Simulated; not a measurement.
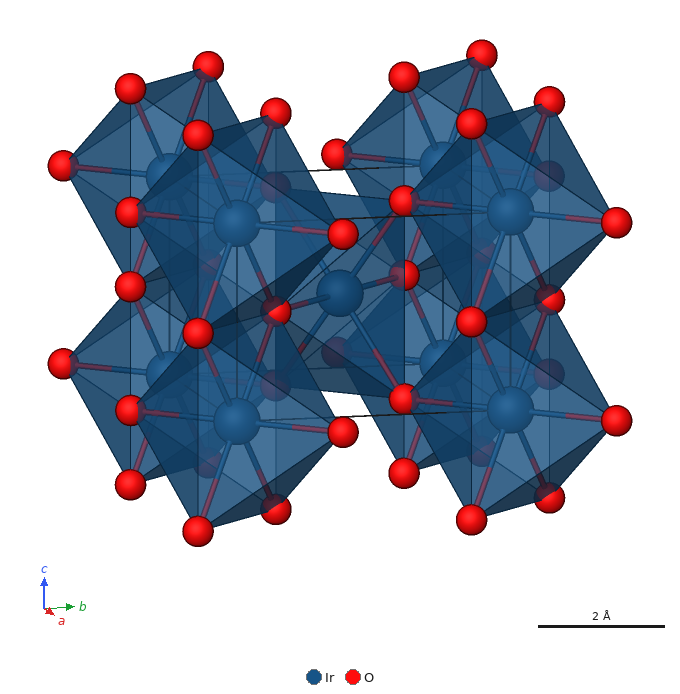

The structure (polyhedral view of the cell of the calculation, seen slightly off an axis; polyhedra are completed across the faces of the cell). An atom can appear more than once, as a periodic image.

# Run report: IrO$_{2}$, field-gradient calculation

The run: field-gradient calculation of IrO$_{2}$ (6 atoms in the cell). Method and program: DFT, PBEsol, all-electron PAW with datasets made for the crystal, scalar-relativistic, no spin polarisation.

The structure derives from an entry of the Crystallography Open Database. It belongs to a series of runs on one base structure; here: zz strain of +2 %, crystal datasets. Figures and captions count atoms from 1; the log counts them from 0 in places.

### What the program printed
```
hamiltonian.pseudopotentials.datasets: crystal makes datasets for this crystal and solves the spheres of its atoms anew in each pass: cutoff 480.0 eV, the density's 1920.0 eV; recipe 59c37bf74edd.33, for an error of 0.50 meV an atom under PBE, 3.0 meV for the cell; an energy difference from a run of another recipe may be off by several times the error for the cell, under r2SCAN by more, where some 0.1 meV an atom stays at smaller errors; O in spheres of 0.889 Å, 6 of its electrons in bands; Ir in spheres of 1.085 Å, 17 of its electrons in bands, 14 on its site; only band paths and densities of states list, in semicore columns, the levels of the semicore shells that are solved separately: 4f of Ir
band count auto-derived: 37 (N_el = 58.0; filled up to band 29; 35 by the electrons, moments and atoms)
Ir: output.efg is read without spin–orbit coupling, which moves field gradients at and beside such atoms by some per cent and up to a factor of two; PAW files take it under magnetization.noncollinear and magnetization.spin_orbit
Engine: dft, x86_64-unknown-linux-gnu
Pseudopotentials: kind: all_electron
Pseudopotential: Ir, paw, valence charge 31, recommended cutoff 480 eV (normal), crystal/all_electron/pbesol/scalar/gaussian/Ir, Koelling and Harmon's equation, gaussian nucleus
Pseudopotential: O, paw, valence charge 6, recommended cutoff 480 eV (normal), crystal/all_electron/pbesol/scalar/gaussian/O, Koelling and Harmon's equation, gaussian nucleus
Functional definition: PBEsol
  exchange = pbesol_x
  correlation = pbesol_c
Crystal: 6 atoms, lattice volume = 64.952 Å³
Basis set: ecut = 480 eV, 1519 PW (Γ), exchange–correlation on 72×72×48 points (8 copies of the dense FFT grid, shifted against one another)
Bands: 37, of which v1, the nominal top of the filled ones, is band 29 counted from 1 (28 counted from 0)
Symmetry: 16 space group operations
Space group: P42/mnm (ITA 136), of the structure as read, at distance tolerance 4.0e-5 Å
k-points: 90 of 704
Non-local potential: Ir, projectors of the file, l = 0: 2, l = 1: 2, l = 2: 1
Non-local potential: O, projectors of the file, l = 0: 1, l = 1: 2
PAW form: soft (Blöchl's): semilocal exchange-correlation on the pseudo side does not see the compensation charge
PAW one-centre angular grid: Ir, 590 points (default); XC on its mesh's 1739 points in the sphere
PAW one-centre angular grid: O, 110 points (default); XC on its mesh's 1905 points in the sphere
Initial density: superposition of atomic densities (neutral atoms: chi_scale 0, normalization atom)
Initial wavefunctions: pseudopotential atomic-orbital guess
Functional: x = pbesol(κ = 0.804, μ = 0.12345679012345678), c = pbesol(β = 0.046)
iter 1 solved again at ethr=5.36e-2 eV; its pass at ethr=1.00e-1 eV (dr2=3.11e1 eV) is discarded
SCF iter   1: F=—  HF=-977948.673728 eV  |F-HF|=—  |Δ(HF+E_count)|=         —  Δρ=2.20e-1  dr2=3.04e1  ethr=5.36e-2  ⟨swp⟩=2.1  Hψ=16628  notcnv=0
preconditioner: auto → Kerker (q_TF=auto, 2.677 Å⁻¹)  [metal: Δε(μ)=0.018 eV  Ē_g=13.351 eV  σ=0.050 eV  W_gap=0.09  n_scr=18 (ndim 8)  ℏωp=29.9 eV  f_vac=0.000  D(μ)=3.31/eV (n_scr^D=30)]
iter 2 solved again at ethr=2.43e-3 eV; its pass at ethr=5.25e-2 eV (dr2=1.41e0 eV) is discarded
SCF iter   2: F=—  HF=-977941.961523 eV  |F-HF|=—  |Δ(HF+E_count)|=    6.71e0  Δρ=6.48e-2  dr2=1.35e0  ethr=2.43e-3  ⟨swp⟩=3.4  Hψ=13823  notcnv=0  defer=5
SCF iter   3: F=—  HF=-977941.643284 eV  |F-HF|=—  |Δ(HF+E_count)|=   3.18e-1  Δρ=3.38e-2  dr2=2.35e-1  ethr=2.33e-3  ⟨swp⟩=3.2  Hψ=6908  notcnv=0  defer=4
SCF iter   4: F=—  HF=-977941.653594 eV  |F-HF|=—  |Δ(HF+E_count)|=   1.03e-2  Δρ=1.06e-2  dr2=2.68e-2  ethr=4.06e-4  ⟨swp⟩=4.3  Hψ=7331  notcnv=0  defer=12
SCF iter   5: F=—  HF=-977941.651222 eV  |F-HF|=—  |Δ(HF+E_count)|=   2.37e-3  Δρ=2.14e-3  dr2=3.89e-3  ethr=4.62e-5  ⟨swp⟩=3.5  Hψ=8260  notcnv=0  defer=9
SCF iter   6: F=—  HF=-977941.653150 eV  |F-HF|=—  |Δ(HF+E_count)|=   1.93e-3  Δρ=6.84e-4  dr2=2.68e-4  ethr=6.71e-6  ⟨swp⟩=2.3  Hψ=7228  notcnv=0  defer=3
SCF iter   7: F=—  HF=-977941.653172 eV  |F-HF|=—  |Δ(HF+E_count)|=   2.21e-5  Δρ=2.80e-4  dr2=6.70e-5  ethr=4.62e-7  ⟨swp⟩=3.0  Hψ=6255  notcnv=0
SCF iter   8: F=—  HF=-977941.653192 eV  |F-HF|=—  |Δ(HF+E_count)|=   1.98e-5  Δρ=7.95e-5  dr2=5.92e-6  ethr=1.15e-7  ⟨swp⟩=2.3  Hψ=6041  notcnv=0
SCF iter   9: F=—  HF=-977941.653194 eV  |F-HF|=—  |Δ(HF+E_count)|=   2.71e-6  Δρ=2.49e-5  dr2=4.17e-7  ethr=1.02e-8  ⟨swp⟩=3.0  Hψ=7096  notcnv=0
SCF iter  10: F=-977941.653195 eV  HF=-977941.653195 eV  |F-HF|=4.31e-9  |Δ(HF+E_count)|=   3.91e-7  Δρ=7.34e-6  dr2=2.36e-8  ethr=7.18e-10  ⟨swp⟩=3.0  Hψ=7023  notcnv=0
SCF 1 converged in 10 iterations: F = -977941.653206 eV  dr2 = 2.36e-8
  Residual-converged pass: ⟨swp⟩=3.6  Hψ=7388  notcnv=0  max |occ|·‖R‖ = 6.5e-6 eV (tolerance 6.7e-6 eV)  dr2=2.36e-8  dr2_onsite=1.71e-8  max |Δocc| = 1.4e-9
  greatest PAW one-centre occupation: 0.996 electrons in one spin orbital (limit 2), on the Ir atom at site 1 (counted from 0), in its partial waves of l = 0
```

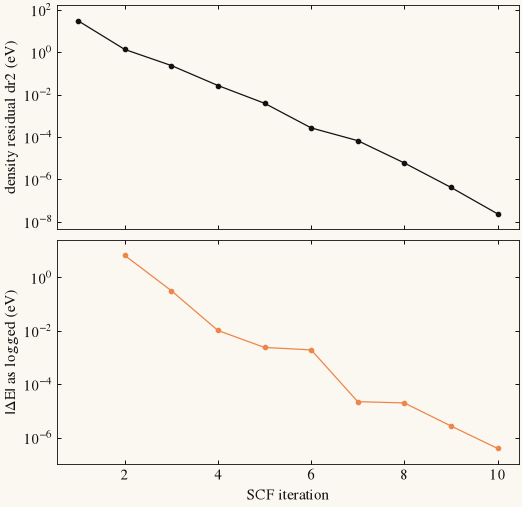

Convergence of the self-consistent field: density residual dr2 and size of the energy change against the SCF iteration. The residual falls at every step.

```
SCF converged after 10 iterations
Free energy (F): -977941.653206 eV
Harris-Foulkes:  -977941.653206 eV  (|F-HF|=4.31e-9)
Internal energy: -977941.629520 eV  (E = F + TS)
E sigma→0 (E₀):  -977941.641363 eV
Entropy (-TS):   -0.023685 eV (-3.948 meV/atom)
Past the cutoff: the bands carry plane waves up to 1.75 times it, of which those up to 1.5 times it add -0.000240 eV an atom, each by itself; the spheres take 0.000139 eV an atom off the energy for waves past 1.75 times it
By the cutoff:   a pressure is off by up to 0.007 GPa (1.2 times the spheres' own share and the shells' term, over an atom's volume, and 0.004 GPa: a bound that held against runs at twice the plane waves)
Past the cutoffs: a stress includes 0.0033 GPa for waves and charges beyond them, in addition to the slope of what the spheres take
In the spheres:  the bands' charges fall short by 2.9e-7 e at most (sound up to 1e-3), those of shells solved beside the bands by 2.6e-8 e (sound up to 5e-4)
Fermi energy:    16.750263 eV
--- Per-component energies (eV) ---
  E_band       = -322.473887
  E_kinetic    = 1835.804036
  E_local      = -19725.327144  (includes V_loc(G=0)·N_el)
  E_nonlocal   = -19.104626
  E_hartree    = 9283.511106
  E_xc         = -691.124835
  E_vxc        = -880.962289  (∫ρ·V_xc dr)
  E_paw        = -999098.120490  (= ΣΔE_a)
  E_vpaw       = -45579.013209  (= ΣTr[D̂ρ^β])
  E_ewald      = -15006.364382
  E_smearing   = -0.023685  (= −TS)
  E_closure    = 45479.096813  (closes the sum)
  Σ components = -977941.653206   (vs F -977941.653206, Δ=0.00e0)
  The terms above E_closure are by the made datasets' own strengths, without shells solved beside the bands.
--- Forces (eV/Å), atoms counted from 1 ---
  atom   1  Ir     0.00000000    -0.00000000     0.00000000
  atom   2  Ir     0.00000000     0.00000000     0.00000000
  atom   3  O     -0.16206305    -0.16206305     0.00000000
  atom   4  O      0.16206305    -0.16206305     0.00000000
  atom   5  O      0.16206305     0.16206305     0.00000000
  atom   6  O     -0.16206305     0.16206305     0.00000000
  max |Σ_I F_I| component: 2.78e-17 eV/Å
--- Stress (GPa, compression-positive) ---
       -7.158214       0.000000       0.000000
        0.000000      -7.158214       0.000000
        0.000000       0.000000     -12.210407
  P = ⅓ Tr σ = -8.8423 GPa (-88.423 kbar)
  It holds what live shells' own plane waves past their cutoff add
--- PAW observables at the nuclei: V_zz in 10²¹ V/m², potentials from the cell's mean, atoms counted from 1 ---
  atom   1  Ir V_zz =   -11.278047   η = 0.4477   by run symmetry: allowed
            electrostatic potential = -15779.611363 V   contact ρ = 11145644.908735 e/Å³
  atom   2  Ir V_zz =   -11.278047   η = 0.4477   by run symmetry: allowed
            electrostatic potential = -15779.611363 V   contact ρ = 11145644.908735 e/Å³
  atom   3  O  V_zz =    -9.618284   η = 0.1179   by run symmetry: allowed
            electrostatic potential = -627.947733 V   contact ρ = 2143.861924 e/Å³
  atom   4  O  V_zz =    -9.618284   η = 0.1179   by run symmetry: allowed
            electrostatic potential = -627.947733 V   contact ρ = 2143.861924 e/Å³
  atom   5  O  V_zz =    -9.618284   η = 0.1179   by run symmetry: allowed
            electrostatic potential = -627.947733 V   contact ρ = 2143.861924 e/Å³
  atom   6  O  V_zz =    -9.618284   η = 0.1179   by run symmetry: allowed
            electrostatic potential = -627.947733 V   contact ρ = 2143.861924 e/Å³
--- Band table (eV; the first three rows and the last of 90) ---
  k-point 0: bands = ["-76.6317", "-76.6302", "-33.5658", "-33.5658", "-33.5096", "-33.4944", "-33.3048", "-33.3048", "-4.3201", "-3.1274", "-1.9824", "-1.9824", "6.9923", "7.2459", "8.7720", "8.7720", "8.9996", "11.5289", "11.9425", "11.9425", "13.1195", "13.8803", "13.8803", "14.2385", "14.3252", "14.3252", "14.4622", "14.4819", "14.6785", "17.4457", "17.9639", "20.7511", "20.8951"]
  k-point 1: bands = ["-76.6314", "-76.6300", "-33.5652", "-33.5652", "-33.5169", "-33.5024", "-33.3038", "-33.3038", "-4.2415", "-3.0832", "-2.0284", "-2.0284", "7.1006", "7.3257", "8.8430", "8.8430", "9.0828", "11.2132", "12.0037", "12.0037", "12.6155", "13.3329", "13.3329", "14.3121", "14.5363", "14.5628", "14.7548", "14.8894", "14.8894", "17.6421", "17.8805", "20.6481", "20.6481"]
  k-point 2: bands = ["-76.6309", "-76.6297", "-33.5636", "-33.5636", "-33.5363", "-33.5236", "-33.3012", "-33.3012", "-4.0201", "-2.9701", "-2.1491", "-2.1491", "7.4132", "7.5481", "9.0378", "9.0378", "9.3299", "10.5112", "11.7458", "12.1324", "12.1324", "12.7095", "12.7095", "13.8745", "14.7142", "14.8293", "14.9448", "15.5905", "15.5905", "17.6408", "18.1309", "20.1059", "20.1059"]
  k-point 89: bands = ["-76.6288", "-76.6288", "-33.5949", "-33.5949", "-33.5590", "-33.5590", "-33.2934", "-33.2934", "-2.7891", "-2.7891", "-2.6252", "-2.6252", "8.4704", "8.4704", "8.9493", "8.9493", "9.4211", "9.4211", "11.2639", "11.2639", "12.5091", "12.5091", "13.4735", "13.4735", "14.8522", "14.8522", "15.5626", "15.5626", "16.2935", "16.2935", "18.8047", "18.8047", "19.8431"]
```

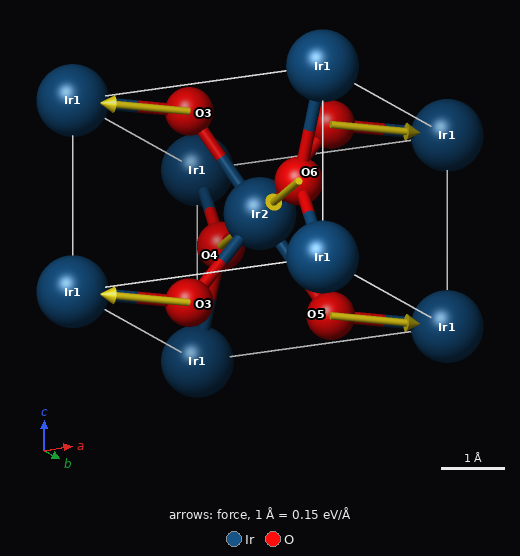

Forces on the atoms as yellow arrows (ball-and-stick view of the cell of the calculation, seen at an oblique angle; atoms are numbered from 1 in the order of the input). The largest act on all 4 O atoms (0.23 eV/Å). The geometry is not a stationary point of this energy.

The run was set up as follows.

### The input
```yaml
crystal:
  lattice:
    - [4.499, 0.0, 0.0]
    - [0.0, 4.499, 0.0]
    - [0.0, 0.0, 3.20892]
  atoms:
    - { symbol: Ir, position: [0.0, 0.0, 0.0] }
    - { symbol: Ir, position: [0.5, 0.5, 0.5] }
    - { symbol: O, position: [0.311, 0.311, 0.0] }
    - { symbol: O, position: [0.189, 0.811, 0.5] }
    - { symbol: O, position: [0.689, 0.689, 0.0] }
    - { symbol: O, position: [0.811, 0.189, 0.5] }
kpoints:
  mp_grid: { grid: [8, 8, 11] }
scf:
  occupations: { method: fermi_dirac, width: 0.05 }
hamiltonian:
  xc: pbesol
  pseudopotentials: { kind: all_electron, datasets: crystal }
output:
  forces: true
  stress: true
  eigenvalues: true
  efg: { contact_densities: true }
```

Run as:
```bash
dft run input.yaml --threads 2 --pin off --max-ram 8192MiB --backend cpu --events-out ev --progress --plain --runs-dir out
```

### Key numbers

```json
{"quantity": "outcome", "value": "converged"}
{"quantity": "space group (tolerance 0.01 Å)", "value": "P4₂/mnm (136)"}
{"quantity": "electrons in bands", "value": "58"}
{"quantity": "free energy", "value": "−977941.6532 eV"}
{"quantity": "Fermi energy", "value": "16.750 eV"}
{"quantity": "pressure", "value": "−8.84 GPa"}
{"quantity": "field gradient V_zz (10²¹ V/m²)", "value": "Ir −11.28, Ir −11.28, O −9.62, O −9.62, O −9.62, O −9.62"}
{"quantity": "largest force (length of the vector)", "value": "0.229 eV/Å"}
{"quantity": "hardware", "value": "2 threads of Intel Xeon @ 2.90GHz (Ice Lake), 192 GiB of memory available, shared host"}
{"quantity": "wall time", "value": "1.8 min (CPU time 3.4 min)"}
{"quantity": "peak memory", "value": "3.1 GiB"}
```

### Remarks

Warnings of the run: the field gradients leave out spin–orbit coupling. Spin–orbit coupling is left out, which matters for Ir. The cell is under a tension of 8.8 GPa at this level, so it is not at its volume of zero pressure.
